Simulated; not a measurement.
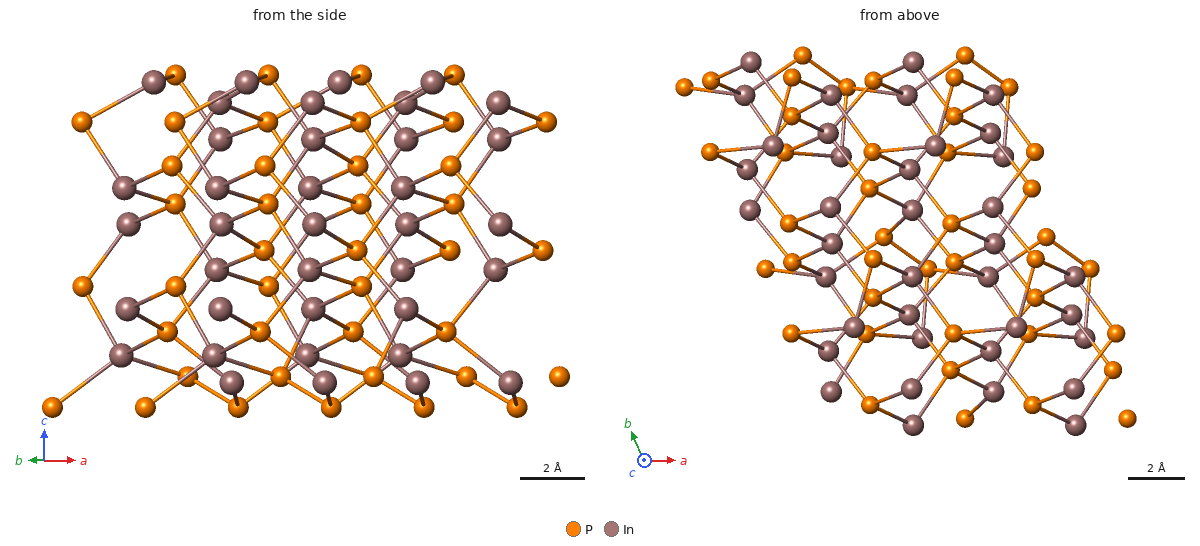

A ball-and-stick picture of a periodic slab, seen from the side and from above. The surface normal points up in side views; the vacuum is left out. 2×2 cells are drawn in the plane, with atoms at the edges repeated.

The cell holds 9 In, 9 P. The slab was cut from bulk InP (F-43m).

Q: Are the two faces alike, and what ends them?

A: The top face ends in In and P, the bottom face in P. The faces differ, so the slab can carry a dipole.

Q: Estimate the thickness.

A: About 11 Å from the lowest to the highest atom.

Q: Which lattice plane is parallel to the surface?

A: (2 1 0).

Computed with DFT PBEsol, scalar-relativistic, plane waves, PAW. Settings: plane waves up to 420 eV, a 7×6×1 sampling of the Brillouin zone, Gaussian smearing of 0.05 eV, no spin polarisation.

Q: How much energy takes an electron from the Fermi level to the vacuum on each side?

A: 4.96 eV at the top and 4.93 eV at the bottom.

The structure was taken from a structure based on an entry of the Crystallography Open Database, from which, or from its relaxed cell, a slab was cut. The atoms were relaxed in a fixed cell with DFT PBEsol, scalar-relativistic, plane waves, PAW.

Cost: the PBEsol relaxation behind this (18 atoms in its input) needed 30 min of wall time on 2 threads of Intel Xeon 6975P-C (Granite Rapids), with a peak memory of 2.6 GiB. Launch command: `dft run input.yaml --threads 2 --pin off --max-ram 5120MiB --backend cpu --events-out ev --progress --plain --runs-dir out`. The host was shared, so the time is rough. The program was a development build.
